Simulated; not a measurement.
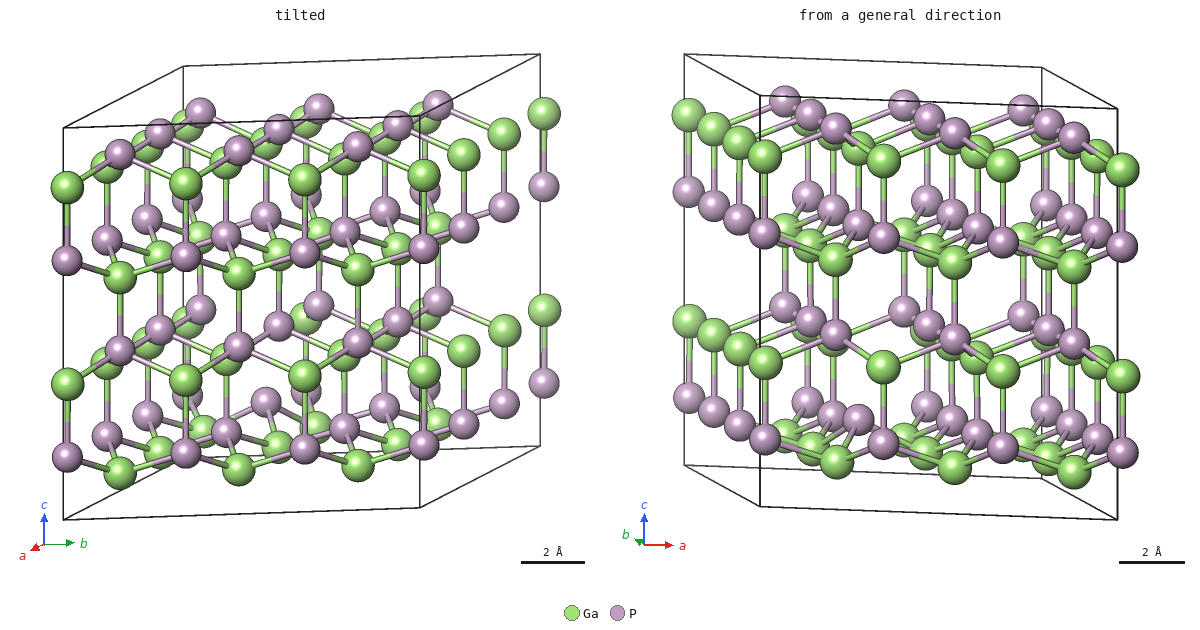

The structure above is drawn in ball-and-stick style and viewed slightly off an axis and from a general direction. Atoms at the boundary of the supercell (the box) are drawn once for each face, edge or corner they touch. The host is GaP, in a cell of 72 sites, and the cell is neutral.

Question: How does this supercell depart from the perfect host?

Answer: A gallium vacancy. Around the empty site lie four P at about 2.1 to 2.4 Å.

Theory: DFT PBE, scalar-relativistic, plane waves, PAW. Numerical settings: a cutoff energy of 420 eV, 1×1×1 k-mesh, Gaussian smearing of 0.01 eV, collinear spins.

Question: Does the defective cell carry a moment?

Answer: Yes, a net moment of 1.0 μB per cell in this solution.

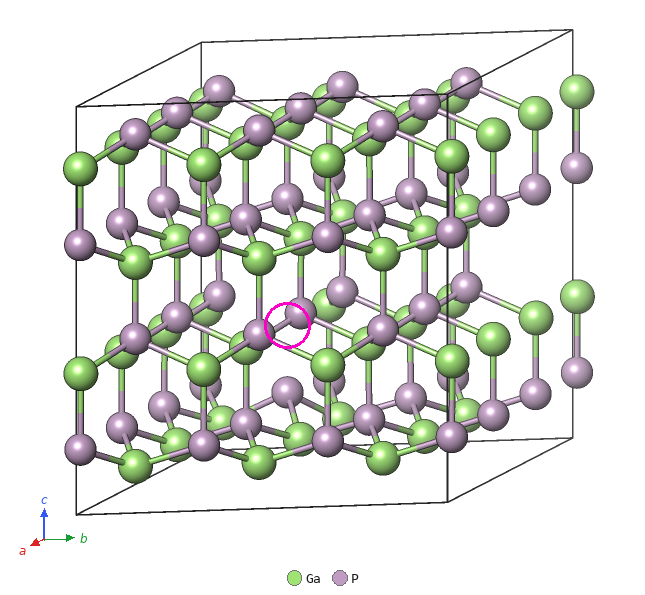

The same cell with a ring at the defect's site.

The atoms were relaxed in the host's cell with DFT PBE, scalar-relativistic, plane waves, PAW.

Time and hardware: the PBE relaxation behind this (71 atoms in its input) took 88 s on 4 threads of Arm Neoverse V1, with a peak memory of 3.2 GiB. The machine was shared with other jobs. The program was a development build.
